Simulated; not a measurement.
Consider Al₄Ga₄CuN₈ (cell charge +1, with a compensating background) (cell with a defect).

The calculation's input:

```
crystal:
  lattice:
    - [1.5861104024, -2.7472238034, 5.1427755738]
    - [1.5861104024, -2.7472238034, -5.1427755738]
    - [3.1722208049, 5.4944476068, 0.0]
  atoms:
    - { symbol: Al, position: [0.9996476936, 0.0003523064, 0.5] }
    - { symbol: Al, position: [0.4996476936, 0.5003523064, 0.5] }
    - { symbol: Al, position: [0.9996476936, 0.0003523064, 0.0] }
    - { symbol: Al, position: [0.4996476936, 0.5003523064, 0.0] }
    - { symbol: Ga, position: [0.9153021889, 0.4180311444, 0.3333333333] }
    - { symbol: Ga, position: [0.4153021889, 0.9180311444, 0.3333333333] }
    - { symbol: Ga, position: [0.9153021889, 0.4180311444, 0.8333333333] }
    - { symbol: Ga, position: [0.4153021889, 0.9180311444, 0.8333333333] }
    - { symbol: "N", position: [0.7224983818, 0.6108349515, 0.3333333333] }
    - { symbol: "N", position: [0.2224983818, 0.1108349515, 0.3333333333] }
    - { symbol: "N", position: [0.7224983818, 0.6108349515, 0.8333333333] }
    - { symbol: "N", position: [0.2224983818, 0.1108349515, 0.8333333333] }
    - { symbol: "N", position: [0.814085074, 0.185914926, 0.5] }
    - { symbol: "N", position: [0.314085074, 0.685914926, 0.5] }
    - { symbol: "N", position: [0.814085074, 0.185914926, 0.0] }
    - { symbol: "N", position: [0.314085074, 0.685914926, 0.0] }
    - { symbol: Cu, position: [0.9866468928, 0.694772249, 0.1230469887] }
total_charge: 1
basis:
  ecutwfc: 420
  xc_grid: 2
kpoints:
  mp_grid: { grid: [2, 2, 2], shift: [0.5, 0.5, 0.5] }
hamiltonian:
  xc: pbe
scf:
  occupations: { method: gaussian, width: 0.02 }
output:
  forces: true
  stress: false
  eigenvalues: true
  write_density: true
  write_potential: true
  elf: true
  volumetric_format: npy
relax:
  adjacent_minimum: "off"
  f_tol: 0.02
  max_steps: 60
```

Run with:

```sh
dft run input.yaml --threads 4 --pin off --max-ram 10240MiB --backend cpu --events-out ev --progress --plain --runs-dir out
```

The fields are those of the run's last geometry, not of the input's.

Computed without spin polarisation.

These are results of DFT PBE, scalar-relativistic, plane waves, PAW, not measurements.

Question: What can the converged valence pseudo-density and electron localisation function tell about the bonding?

Answer: Al–N (1.86 Å): ρ at the midpoint is about 0.73 e/Å³; the ELF peaks at about 0.90 between the atoms.
Al–N (1.90 Å): the density is about 0.68 e/Å³ at the midpoint; the ELF peaks at about 0.90 between the atoms (a polar covalent bond).

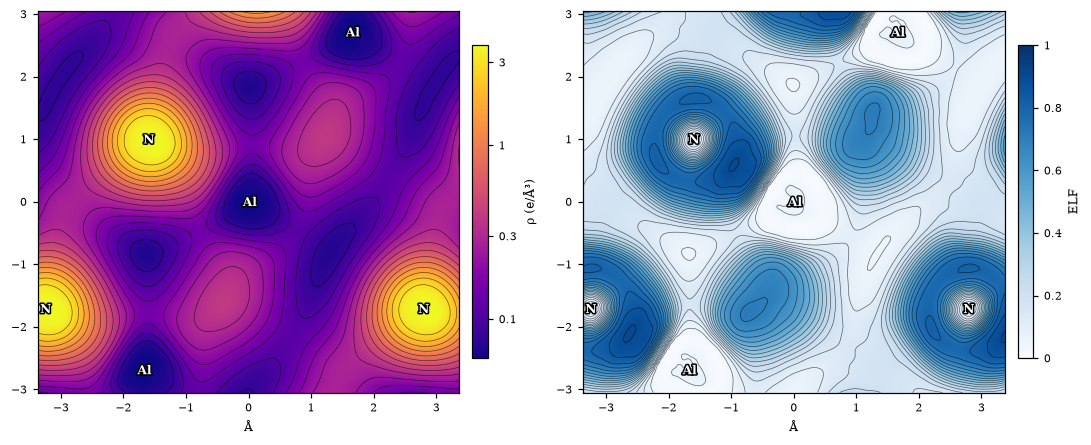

Computed valence pseudo-density and electron localisation function on the (001) plane of the calculation cell, in this order. 

The density is the valence pseudo-density of a PAW calculation; it isn't the true density close to the nuclei.

Run time: a run of the PBE relaxation behind this (17 atoms in its input) took 14 s (wall time) on 4 threads of Arm Neoverse V2, with a peak memory of 0.61 GiB. The host was shared with other jobs. The program was a development build.
